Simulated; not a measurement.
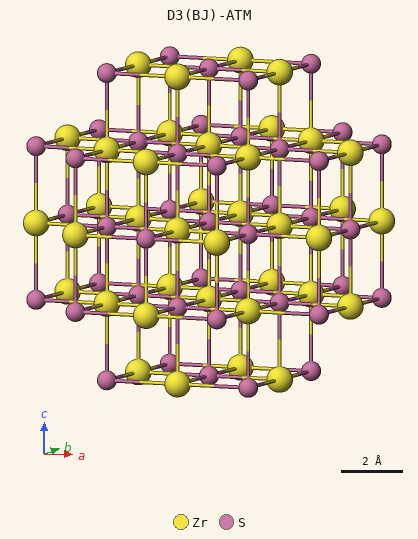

Crystalline ZrS (set up in Fm-3m), relaxed (cell and atoms) with several dispersion corrections. The picture shows the result with D3(BJ)-ATM. Style: ball-and-stick. Shown: the conventional cell (4 times the calculation's cell), slightly off an axis. Lengths and directions refer to the drawn axes.

Computed with an electronic-structure code: PBEsol, built-in PAW. Set-up: plane-wave cutoff 420 eV; k-point mesh 9 × 9 × 9; occupations fermi-dirac; smearing width 0.05 eV; no spin polarisation; cell and atoms relaxed; force threshold 0.01 eV/Å.

```tsv
dispersion correction	volume (Å³/atom)	a (Å)
D3(BJ)	?	?
D3(BJ)-ATM	16.765	5.119
D4	17.021	5.145
none	17.228	5.165
```

Q: One row is withheld. What does the calculation give there?

A: With D3(BJ) the volume is the smallest of the series, below D3(BJ)-ATM (16.765). The calculation gives 16.680 Å³/atom (a = 5.110 Å). In order of volume: D3(BJ) < D3(BJ)-ATM < D4 < none; the spread is 3.3 %.

Timing: 4 timed runs behind this (inputs of 2 atoms) took 4.3 to 5.7 s of wall time each, on 2 threads of Arm Neoverse V1. The hosts were shared with other jobs. The program was a development build.
